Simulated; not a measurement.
**Single-point calculation of BaAl4**

System: BaAl4 (I4/mmm, 5 atoms in the cell).
Method: DFT PBE, spin-orbit coupling, plane waves, PAW; levels and slopes on a dense k mesh at the converged density.

The structure derives from a Materials Project entry. Figures and captions count atoms from 1; the log counts them from 0 in places.

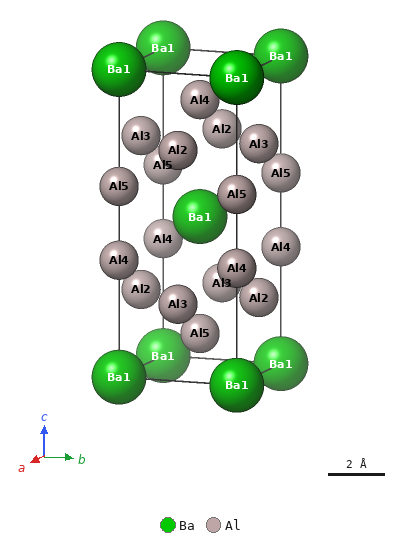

The structure as given in the input (spheres-only view of the cell 2 times as large as that of the calculation, set on its symmetry axes, seen slightly off an axis; atoms are numbered from 1 in the order of the input).

## Input
```yaml
crystal:
  lattice:
    - [-2.2816441538, 2.2816441538, 5.6775412983]
    - [2.2816441538, -2.2816441538, 5.6775412983]
    - [2.2816441538, 2.2816441538, -5.6775412983]
  atoms:
    - { symbol: Ba, position: [0.0, 0.0, 0.0] }
    - { symbol: Al, position: [0.25, 0.75, 0.5] }
    - { symbol: Al, position: [0.75, 0.25, 0.5] }
    - { symbol: Al, position: [0.38006012, 0.38006012, 0.0] }
    - { symbol: Al, position: [0.61993988, 0.61993988, 0.0] }
basis:
  ecutwfc: 420
kpoints:
  mp_grid: { grid: [12, 12, 12] }
hamiltonian:
  xc: pbe
scf:
  occupations: { method: gaussian, width: 0.05 }
output:
  forces: true
  eigenvalues: true
  eigenstates:
    nscf_kmesh: { grid: [28, 28, 28] }
    top_band: c12
    de_dk: true
    localisation: true
  stress: true
checkpoint:
  write: ck
  compress: false
  write_wavefunctions: false
  write_every: 100000
magnetization:
  noncollinear: true
  spin_orbit: true
```

Run on 2 threads of Intel Xeon @ 2.10GHz (Emerald Rapids), 189 GiB of memory available, shared host.

Command:
```bash
dft run input.yaml --threads 2 --pin off --max-ram 5120MiB --backend cpu --events-out ev --progress --plain --runs-dir out
```

## Output
```
basis.fft_grid_basis auto: the FFT boxes are laid along the combinations [[1, 0, 1], [0, 1, 1], [0, 0, 1]] of the cell's own vectors, 4.563, 4.563 and 6.530 Å long. The dense box has 32×32×45 points. Along the cell's own vectors, as sized, it would have 45×45×45, 1.98 times as many. Of the 16 symmetry operations that the crystal satisfies within crystal.symmetry.tolerance (time reversal apart; of a slab, those that keep its plane) the dense box along the cell's own vectors carries 16, and the one as laid loses 12 of those. basis.fft_grid_basis: typed keeps the cell's own vectors: state it where this run's energies or levels are differenced outside the engine with another run's, or held beside a run that keeps those vectors.
Engine: dft, x86_64-unknown-linux-gnu
Pseudopotentials: kind: paw_fr
Pseudopotential: Ba, paw_fr, valence charge 10, recommended cutoff 420 eV (normal), Ba.paw#standard-fr
Pseudopotential: Al, paw_fr, valence charge 3, recommended cutoff 420 eV (normal), Al.paw#standard-fr
Functional definition: PBE
  parameter kappa = 0.804
  parameter beta = 0.06672455060314922
  exchange = pbe_x(kappa = kappa, mu = beta*pi^2/3)
  correlation = pbe_c(beta = beta)
non-collinear run that drives no moment, with spin-orbit: no starting moment large enough to seed its density (crystal.atoms[].spin), no starting occupations that ask for one, no magnetisation constraint and no magnetic field, so the semilocal B_xc is pinned to zero
Crystal: 5 atoms, lattice volume = 118.227 Å³
Basis set: ecut = 420 eV, 2339 PW (Γ), FFT grids on a1+a3, a2+a3, a3, exchange–correlation on 64×64×90 points (8 copies of the dense FFT grid, shifted against one another)
Bands: 32, of which v1, the nominal top of the filled ones, is band 22 counted from 1 (21 counted from 0)
Symmetry: 16 space group operations + 16 with time reversal
Magnetic group: BNS 139.532 (UNI 1192), of the structure as read, at distance tolerance 4.9e-5 Å
k-points: 163 of 1728
Projection manifold: j_resolved (fully-relativistic pseudo-atomic orbitals)
Non-local potential: Ba, projectors of the file, l = 0: 3, l = 1: 4, l = 2: 4, l = 3: 4
Non-local potential: Al, projectors of the file, l = 0: 2, l = 1: 4, l = 2: 2
PAW form: soft (Blöchl's): semilocal exchange-correlation on the pseudo side does not see the compensation charge
PAW one-centre angular grid: Ba, 194 points (default); XC on 64 Gauss nodes
PAW one-centre angular grid: Al, 110 points (default); XC on 64 Gauss nodes
Initial density: superposition of atomic densities (chi_scale 0.1, normalization cell, long waves kept (reshape's long-wave potential 0.00 eV rms))
Initial wavefunctions: pseudopotential atomic-orbital guess
Functional: x = pbe(κ = 0.804, μ = 0.2195149727645171), c = pbe(β = 0.06672455060314922)
SCF iter   1: F=—  HF=-8105.822523 eV  |F-HF|=—  |Δ(HF+E_count)|=         —  Δρ=2.06e-2  dr2=1.02e0  dr2_m=0.00e0 (ungated)  ethr=3.10e-3  |M|=0.00e0 ∫|m|=0.00e0 μB  |m|>n=0.0e0 m-floor=0.0e0 τ_xc=0.0e0  β_m=0.30  ⟨swp⟩=8.6  Hψ=16893  notcnv=0  defer=24
preconditioner: auto → Kerker (q_TF=auto, 2.061 Å⁻¹)  [metal: Δε(μ)=0.008 eV  Ē_g=8.411 eV  σ=0.050 eV  W_gap=0.09  n_scr=14 (ndim 8)  ℏωp=15.3 eV  f_vac=0.000  D(μ)=1.45/eV (n_scr^D=10)]
spin=Noncollinear: Kerker preconditioning applied to the charge; magnetization (m_x, m_y, m_z) channels mix plain (no charge-response kernel on spin).
SCF iter   2: F=—  HF=-8105.730163 eV  |F-HF|=—  |Δ(HF+E_count)|=   9.24e-2  Δρ=1.64e-2  dr2=6.19e-1  dr2_m=0.00e0 (ungated)  ethr=3.10e-3  |M|=0.00e0 ∫|m|=0.00e0 μB  |m|>n=0.0e0 m-floor=0.0e0 τ_xc=0.0e0  β_m=0.63  ⟨swp⟩=1.1  Hψ=3273  notcnv=0  defer=222
SCF iter   3: F=—  HF=-8105.566566 eV  |F-HF|=—  |Δ(HF+E_count)|=   1.64e-1  Δρ=1.93e-3  dr2=4.57e-3  dr2_m=0.00e0 (ungated)  ethr=2.81e-3  |M|=0.00e0 ∫|m|=0.00e0 μB  |m|>n=0.0e0 m-floor=0.0e0 τ_xc=0.0e0  β_m=0.79  ⟨swp⟩=2.9  Hψ=3802  notcnv=0  defer=264
SCF iter   4: F=—  HF=-8105.567266 eV  |F-HF|=—  |Δ(HF+E_count)|=   7.00e-4  Δρ=6.06e-4  dr2=5.33e-4  dr2_m=0.00e0 (ungated)  ethr=2.08e-5  |M|=0.00e0 ∫|m|=0.00e0 μB  |m|>n=0.0e0 m-floor=0.0e0 τ_xc=0.0e0  β_m=0.89  ⟨swp⟩=2.6  Hψ=4303  notcnv=0  defer=588
SCF iter   5: F=—  HF=-8105.567318 eV  |F-HF|=—  |Δ(HF+E_count)|=   5.24e-5  Δρ=9.75e-5  dr2=2.01e-5  dr2_m=0.00e0 (ungated)  ethr=2.42e-6  |M|=0.00e0 ∫|m|=0.00e0 μB  |m|>n=0.0e0 m-floor=0.0e0 τ_xc=0.0e0  β_m=0.95  ⟨swp⟩=1.9  Hψ=3352  notcnv=0  defer=588
SCF iter   6: F=—  HF=-8105.567321 eV  |F-HF|=—  |Δ(HF+E_count)|=   3.34e-6  Δρ=2.52e-5  dr2=1.43e-6  dr2_m=0.00e0 (ungated)  ethr=9.13e-8  |M|=0.00e0 ∫|m|=0.00e0 μB  |m|>n=0.0e0 m-floor=0.0e0 τ_xc=0.0e0  β_m=0.97  ⟨swp⟩=2.4  Hψ=3720  notcnv=0  defer=588
SCF iter   7: F=—  HF=-8105.567308 eV  |F-HF|=—  |Δ(HF+E_count)|=   1.31e-5  Δρ=3.57e-6  dr2=2.43e-8  dr2_m=0.00e0 (ungated)  ethr=6.48e-9  |M|=0.00e0 ∫|m|=0.00e0 μB  |m|>n=0.0e0 m-floor=0.0e0 τ_xc=0.0e0  β_m=0.99  ⟨swp⟩=2.7  Hψ=3984  notcnv=0  defer=588
SCF iter   8: F=—  HF=-8105.567308 eV  |F-HF|=—  |Δ(HF+E_count)|=   3.63e-9  Δρ=7.02e-7  dr2=1.01e-9  dr2_m=0.00e0 (ungated)  ethr=1.11e-10  |M|=0.00e0 ∫|m|=0.00e0 μB  |m|>n=0.0e0 m-floor=0.0e0 τ_xc=0.0e0  β_m=0.99  ⟨swp⟩=2.3  Hψ=4089  notcnv=0  defer=588
SCF iter   9: F=—  HF=-8105.567308 eV  |F-HF|=—  |Δ(HF+E_count)|=  1.06e-10  Δρ=1.50e-7  dr2=4.60e-11  dr2_m=0.00e0 (ungated)  ethr=4.61e-12  |M|=0.00e0 ∫|m|=0.00e0 μB  |m|>n=0.0e0 m-floor=0.0e0 τ_xc=0.0e0  β_m=1.00  ⟨swp⟩=2.2  Hψ=4092  notcnv=0  defer=588
SCF iter  10: F=-8105.567308 eV  HF=-8105.567308 eV  |F-HF|=2.73e-12  |Δ(HF+E_count)|=  8.19e-12  Δρ=3.16e-8  dr2=1.51e-12  dr2_m=0.00e0 (ungated)  ethr=1.00e-12  |M|=0.00e0 ∫|m|=0.00e0 μB  |m|>n=0.0e0 m-floor=0.0e0 τ_xc=0.0e0  ⟨swp⟩=13.3  Hψ=14772  notcnv=0
SCF 1 converged in 10 iterations: F = -8105.567308 eV  dr2 = 1.51e-12
  greatest PAW one-centre occupation: 0.954 electrons in one spin orbital (limit 2), on the Ba atom at site 0 (counted from 0), in its partial waves of l = 0
```

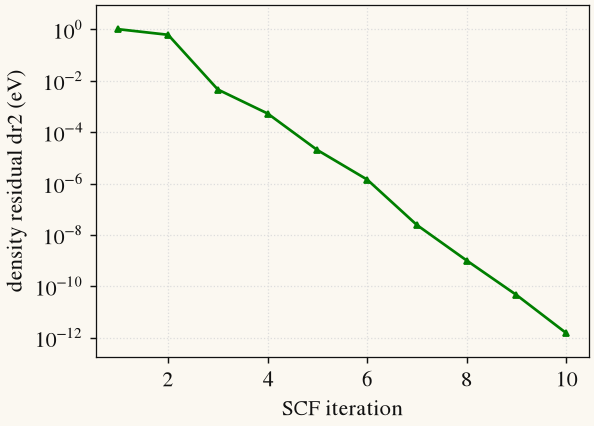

Convergence of the self-consistent field: density residual dr2 against the SCF iteration. The residual falls at every step.

```
NSCF: frozen V_eff on 1639 k-points
SCF converged after 10 iterations
Magnetization: |M| = 0.0000 μB,  M = (+0.0000, +0.0000, +0.0000) μB
Absolute magnetization: 0.0000 μB (∫|m|)
  site 0: m = (+0.0000, +0.0000, +0.0000) μB, |m| = 0.0000 μB  (R = 1.44 Å)
  site 1: m = (+0.0000, +0.0000, +0.0000) μB, |m| = 0.0000 μB  (R = 1.12 Å)
  site 2: m = (+0.0000, +0.0000, +0.0000) μB, |m| = 0.0000 μB  (R = 1.12 Å)
  site 3: m = (+0.0000, +0.0000, +0.0000) μB, |m| = 0.0000 μB  (R = 1.12 Å)
  site 4: m = (+0.0000, +0.0000, +0.0000) μB, |m| = 0.0000 μB  (R = 1.12 Å)
Free energy (F): -8105.567308 eV
Harris-Foulkes:  -8105.567308 eV  (|F-HF|=2.73e-12)
Internal energy: -8105.565832 eV  (E = F + TS)
E sigma→0 (E₀):  -8105.566570 eV
Entropy (-TS):   -0.001476 eV (-0.295 meV/atom)
Fermi energy:    7.257738 eV
--- Per-component energies (eV) ---
  E_band       = -22.384931
  E_kinetic    = 255.682540
  E_local      = -298.269241  (includes V_loc(G=0)·N_el)
  E_nonlocal   = 99.487724
  E_hartree    = 110.175400
  E_xc         = -324.804023
  E_vxc        = -248.588743  (∫ρ·V_xc dr)
  E_paw        = -7100.209976  (= ΣΔE_a)
  E_vpaw       = -51.048000  (= ΣTr[D̂ρ^β])
  E_aug_tail   = -0.000010  (compensation charges beyond the density's cutoff)
  E_ewald      = -847.628246
  E_smearing   = -0.001476  (= −TS)
  E_closure    = 0.000000  (closes the sum)
  Σ components = -8105.567308   (vs F -8105.567308, Δ=0.00e0)
--- Forces (eV/Å), atoms counted from 1 ---
  atom   1  Ba     0.00000000     0.00000000    -0.00000000
  atom   2  Al     0.00000000     0.00000000     0.00000000
  atom   3  Al    -0.00000000     0.00000000     0.00000000
  atom   4  Al    -0.00000000     0.00000000     0.11581246
  atom   5  Al     0.00000000     0.00000000    -0.11581246
  max |Σ_I F_I| component: 4.08e-17 eV/Å
--- Stress (GPa, compression-positive) ---
        0.147378      -0.000000       0.000000
       -0.000000       0.147378       0.000000
        0.000000       0.000000      -0.160132
  P = ⅓ Tr σ = 0.0449 GPa (0.449 kbar)
--- Band table (eV; the first three rows and the last of 163) ---
  k-point 0: bands = ["-20.2970", "-20.2970", "-6.9982", "-6.9982", "-5.0833", "-5.0833", "-4.9369", "-4.9369", "-1.5249", "-1.5249", "3.1277", "3.1277", "3.3378", "3.3378", "5.0436", "5.0436", "5.0448", "5.0448", "5.6523", "5.6523", "6.8138", "6.8138", "7.9205", "7.9205", "8.0332", "8.0332", "8.3178", "8.3178", "10.2605", "10.2605", "11.1597", "11.1597"]
  k-point 1: bands = ["-20.2952", "-20.2952", "-7.0062", "-7.0062", "-5.0887", "-5.0887", "-4.9643", "-4.9643", "-1.4049", "-1.4049", "2.9965", "2.9965", "3.4299", "3.4299", "4.2710", "4.2710", "5.1516", "5.1516", "6.6007", "6.6007", "6.6023", "6.6023", "7.3266", "7.3266", "8.3658", "8.3658", "8.4695", "8.4695", "10.4340", "10.4340", "11.3244", "11.3244"]
  k-point 2: bands = ["-20.2903", "-20.2903", "-7.0275", "-7.0275", "-5.1026", "-5.1026", "-5.0296", "-5.0296", "-1.0658", "-1.0658", "2.7347", "2.7347", "3.4352", "3.4352", "3.6053", "3.6053", "5.3191", "5.3191", "6.2960", "6.2960", "6.3248", "6.3248", "7.9604", "7.9604", "8.9283", "8.9283", "9.2401", "9.2401", "9.7223", "9.7223", "10.7343", "10.7343"]
  k-point 162: bands = ["-20.2964", "-20.2964", "-7.0220", "-7.0220", "-5.1758", "-5.1758", "-4.9432", "-4.9432", "-0.7088", "-0.7088", "0.8590", "0.8590", "5.0357", "5.0357", "5.2566", "5.2566", "5.3010", "5.3010", "6.9321", "6.9321", "7.1078", "7.1078", "8.1938", "8.1938", "8.2193", "8.2193", "8.9352", "8.9352", "9.1144", "9.1144", "9.8466", "9.8466"]
--- Fermi surface from the table of eigenstates, both spin states counted (twice the sheets' area in a run without spin) ---
  How far the three rows differ hints at the mesh's error and does not bound it.
  reading                E - E_F (eV)   area (Å⁻²)  resistivity times mean free path along x, y, z (Ω·m²), under one mean free path over the surface
  by tetrahedra                0.0279       10.489  2.5155e-15  2.5155e-15  4.2694e-15
  by the states' slopes        0.0205       12.692  1.8837e-15  1.8837e-15  5.4409e-15
  on every second point        0.0539        8.513  3.3801e-15  3.3801e-15  4.1031e-15
```

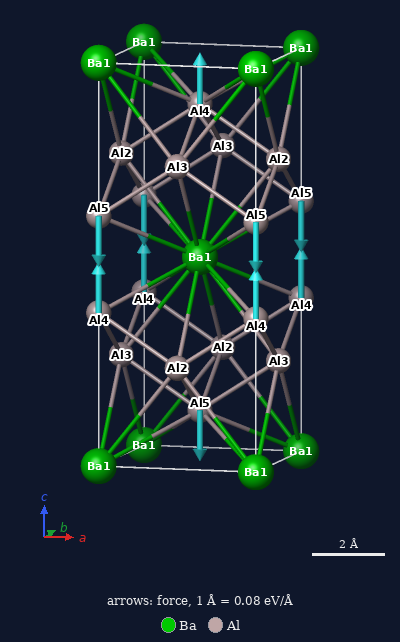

Forces on the atoms as teal arrows (ball-and-stick view of the cell 2 times as large as that of the calculation, set on its symmetry axes, seen slightly off an axis; atoms are numbered from 1 in the order of the input). The largest act on Al4, Al5 (0.12 eV/Å). The geometry is not a stationary point of this energy.

## Results in brief

```json
{"quantity": "outcome", "value": "converged"}
{"quantity": "space group (tolerance 0.01 Å)", "value": "I4/mmm (139)"}
{"quantity": "electrons treated", "value": "22"}
{"quantity": "free energy", "value": "−8105.5673 eV"}
{"quantity": "Fermi energy", "value": "7.258 eV"}
{"quantity": "net moment of the cell", "value": "0.00 μB"}
{"quantity": "integrated absolute moment", "value": "0.00 μB"}
{"quantity": "pressure", "value": "0.04 GPa"}
{"quantity": "largest force (length of the vector)", "value": "0.116 eV/Å"}
{"quantity": "wall time", "value": "18 min (CPU time 35 min)"}
{"quantity": "peak memory", "value": "2.8 GiB"}
```
